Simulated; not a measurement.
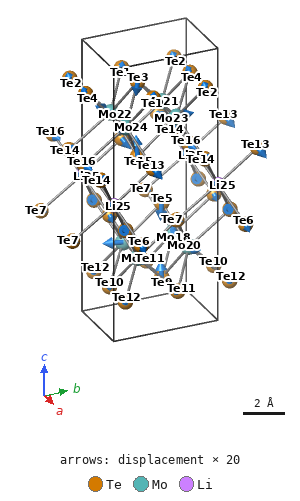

This is a relaxation of a defect cell of composition LiTe16Mo8 (cell charge +1). The starting structure is drawn; blue arrows show the displacements, 20 times their true length.

The picture is a ball-and-stick view of the cell of the calculation, seen slightly off an axis.

Case: Li interstitial, charge +1, atoms relaxed at the host's cell.

All numbers below come from DFT PBE+D3(BJ), scalar-relativistic, plane waves, PAW.

Input
```yaml
crystal:
  lattice:
    - [3.4969713992, 6.056932136, 0.0]
    - [3.4969713992, -6.056932136, 0.0]
    - [0.0, 0.0, -13.7021675325]
  atoms:
    - { symbol: Te, position: [0.1645275617, 0.3295398322, 0.8876148138] }
    - { symbol: Te, position: [0.16452412, 0.832255332, 0.8876235807] }
    - { symbol: Te, position: [0.6654287696, 0.3313701347, 0.892220956] }
    - { symbol: Te, position: [0.6672291763, 0.8322488248, 0.8876213366] }
    - { symbol: Te, position: [0.3320699263, 0.6646899207, 0.3834823052] }
    - { symbol: Te, position: [0.3329216956, 0.1647426495, 0.3776866944] }
    - { symbol: Te, position: [0.8276424744, 0.6580333088, 0.3765215321] }
    - { symbol: Te, position: [0.8350699826, 0.1664617599, 0.3768515086] }
    - { symbol: Te, position: [0.3320758755, 0.6646859492, 0.1095471629] }
    - { symbol: Te, position: [0.3302719989, 0.1637838446, 0.1140966369] }
    - { symbol: Te, position: [0.8329492119, 0.6664537326, 0.1140883257] }
    - { symbol: Te, position: [0.8329570477, 0.1637815505, 0.1140964248] }
    - { symbol: Te, position: [0.1627656151, 0.3312745608, 0.6277439055] }
    - { symbol: Te, position: [0.1664585733, 0.8245556449, 0.626075117] }
    - { symbol: Te, position: [0.6654370553, 0.3313629822, 0.6181977129] }
    - { symbol: Te, position: [0.6562893228, 0.8266657021, 0.626724541] }
    - { symbol: Mo, position: [0.1708225572, 0.3422069645, 0.2458808081] }
    - { symbol: Mo, position: [0.1707968927, 0.8258995751, 0.2458804205] }
    - { symbol: Mo, position: [0.6653931055, 0.331346917, 0.245010372] }
    - { symbol: Mo, position: [0.6545671941, 0.8259118367, 0.2458834833] }
    - { symbol: Mo, position: [0.3320963378, 0.6646899541, 0.756726456] }
    - { symbol: Mo, position: [0.3430825818, 0.1701587491, 0.7558471461] }
    - { symbol: Mo, position: [0.8266202511, 0.65372209, 0.7558432252] }
    - { symbol: Mo, position: [0.8265817333, 0.1701761492, 0.7558505709] }
    - { symbol: Li, position: [0.0005992382, -0.0005961694, 0.5010136259] }
  host:
    lattice:
      - [3.4969713992, 0.0, 0.0]
      - [-1.7484856996, 3.028466068, 0.0]
      - [0.0, 0.0, 13.7021675325]
    atoms:
      - { symbol: Te, position: [0.3333333333, 0.6666666667, 0.1173720661] }
      - { symbol: Te, position: [0.6666666667, 0.3333333333, 0.6174164537] }
      - { symbol: Te, position: [0.6666666667, 0.3333333333, 0.8826279339] }
      - { symbol: Te, position: [0.3333333333, 0.6666666667, 0.3825835463] }
      - { symbol: Mo, position: [0.3333333333, 0.6666666667, 0.7500222449] }
      - { symbol: Mo, position: [0.6666666667, 0.3333333333, 0.2499777551] }
total_charge: 1
basis:
  ecutwfc: 420
  xc_grid: 2
kpoints:
  mp_grid: { grid: [3, 3, 2], shift: [0.0, 0.0, 0.5] }
hamiltonian:
  xc: pbe
  dispersion: d3bj
scf:
  occupations: { method: gaussian, width: 0.01 }
output:
  forces: true
  stress: false
  eigenvalues: true
  charged_corrections:
    defect_position: [0.0, 0.0, 0.5]
    epsilon: [[22.4657, 0.0, 0.0], [0.0, 22.4657, 0.0], [0.0, 0.0, 13.2062]]
  write_density: true
  write_potential: true
  elf: true
  volumetric_format: npy
relax:
  adjacent_minimum: "off"
  f_tol: 0.025
  max_steps: 45
```

Launched with:
```bash
dft run input.yaml --threads 4 --pin off --max-ram 10240MiB --backend cpu --events-out ev --progress --plain --runs-dir out
```

**What happened in the run?**

The largest moves, 0.054 Å, are those of Te15 and Mo22. Te15 goes along +c. By element the largest moves are Te 0.054 Å, Mo 0.054 Å, Li 0.015 Å. The cell stays as it was. Some distances before and after: Te16–Li25 2.705 → 2.663 Å, Te16–Mo21 2.651 → 2.687 Å, Te6–Li25 2.628 → 2.663 Å, Te14–Mo22 2.747 → 2.712 Å. Bond angles that change, for instance: Te2–Mo22–Te13 132.9° → 135.8°, Te3–Mo23–Te15 87.8° → 84.9°, Mo22–Te13–Mo24 83.9° → 81.1°. The energy falls by 99.3 meV per cell of the calculation in 2 accepted moves (3 points after the start). The largest force component goes from 0.47 to 0.0022 eV/Å. The line search rejected the trial step at point 1 of the run, counted from 0. The run took 100 s on 4 threads of Intel(R) Xeon(R) 6975P-C (Granite Rapids), on a shared host, peak memory 2.9 GiB.

Limits of the set-up: the periodic images lie only 7.0 Å apart, so the values are limited by the cell's size; the cell is charged, on a uniform background, and energies carry no finite-size correction.
